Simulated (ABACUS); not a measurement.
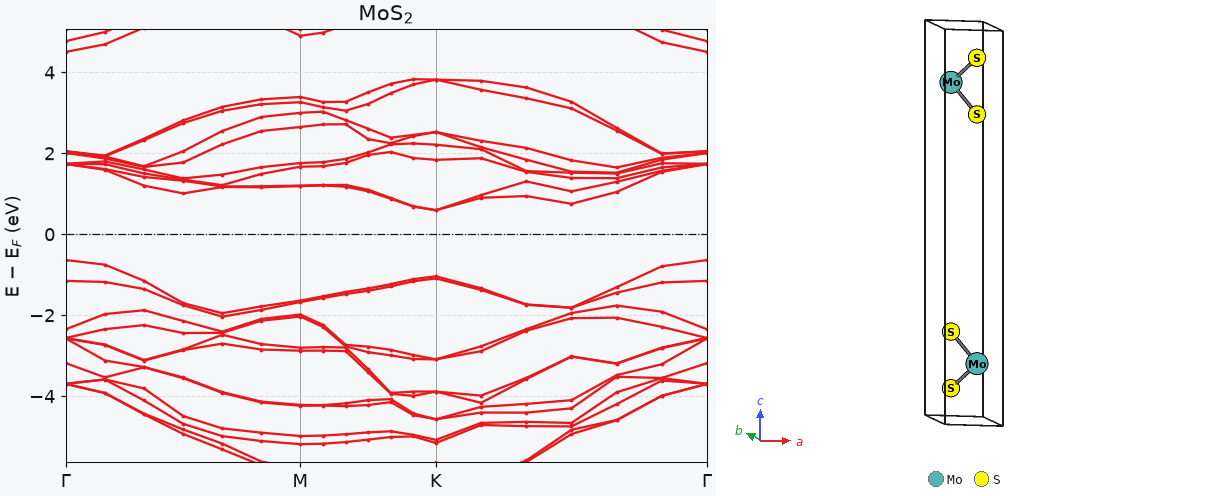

Band structure of a slab of MoS2, 6 atoms in the cell, beside the structure. Computed with ABACUS: LDA, PseudoDojo NC SR 0.4.1 LDA standard, no spin polarisation, no spin-orbit coupling, 1102 eV cutoff, Fermi-Dirac smearing of 0.05 eV. Energies are counted from the Fermi level. The path has few k points, so lines between them are rough.

The bands leave a gap. The gap along this path is 1.23 eV and indirect, from the valence-band top at Γ to the conduction-band bottom at K; the smallest direct gap is 1.63 eV, at K. The top valence level at Γ is a single band, not degenerate (spin aside). The top valence band spans 1.3 eV and the lowest conduction band 1.1 eV. The direct gaps are 2.37 eV at Γ, 1.63 eV at K and 2.83 eV at M.

The density is read from an earlier self-consistent run, whose mesh may be coarse. Spin-orbit coupling is left out, which matters for Mo. The spacing between the layers, which shifts such gaps, was taken as given. LDA, GGA and most meta-GGA functionals understate gaps.

Run time: a run of the ABACUS calculation behind this (6 atoms in its input, one SCF iteration) took 93 s of wall time on 4 MPI ranks of AMD EPYC 7R43 (Zen 3). Launch command: `OMP_NUM_THREADS=1 mpirun -np 4 abacus > log`. The host was shared, so the time is rough.
